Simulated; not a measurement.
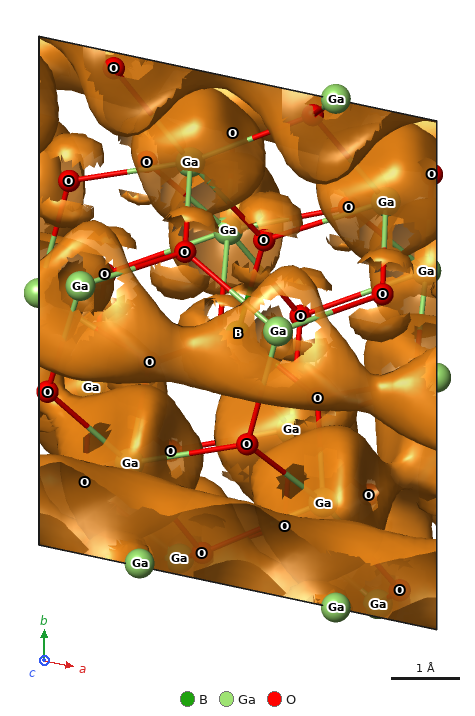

*B on a gallium site in Ga2O3 (40-site supercell, charge −1 at the neutral defect's positions). Change of density from the neutral defect, for each electron added, positive where density is gained: orange surfaces at +0.004, none at −0.004 1/Å³, in the supercell (defect at the centre) seen along the c axis (the regions close to the nuclei are left out). Cores are masked to 0.7 Å (B), 0.8 Å (Ga) and 0.6 Å (O).*

Host space group C2/m; k mesh 2×2×1, Gaussian smearing of 0.05 eV; spin-polarised; the charge is compensated by a uniform background, with no correction for the cell's size. Periodic copies of the defect are only 6.1 Å apart, so its states may overlap. The defect started at one place with small seeded moments; other sites and spin states weren't tried.

Level of theory: DFT PBE, scalar-relativistic, plane waves, PAW.

In a PAW calculation such maps are meaningful between the atoms, not at the nuclei.

Question: Where does the charge come from or go?

Answer: The map is the change of the whole density, so it holds the host's screening as well as the carrier: under 10 % of it stands above the even share that like atoms far from the site hold, and about 10 % lies on the five atoms within 1.6 Å of the site, out of 40.
- Shares are sums over atomic cells sized by the Bader volumes.
- Neither charge state keeps a moment in this calculation; in the one with an odd electron count both spins share partly filled bands, which isn't shown to be the ground state.
- The charged cell has no gap at its Fermi level and the moment changes by less than the charge: the charge is exchanged largely with partly filled bands or levels, so in this small cell it isn't a clean charge state of the defect, whatever the isolated defect does.

Run times: 2.3 min (charged defect), 7.6 s (perfect supercell) and 2.4 min (neutral defect), on 4 threads of AMD EPYC 7R43 64-Core Processor (Zen 3), with other jobs on the host.
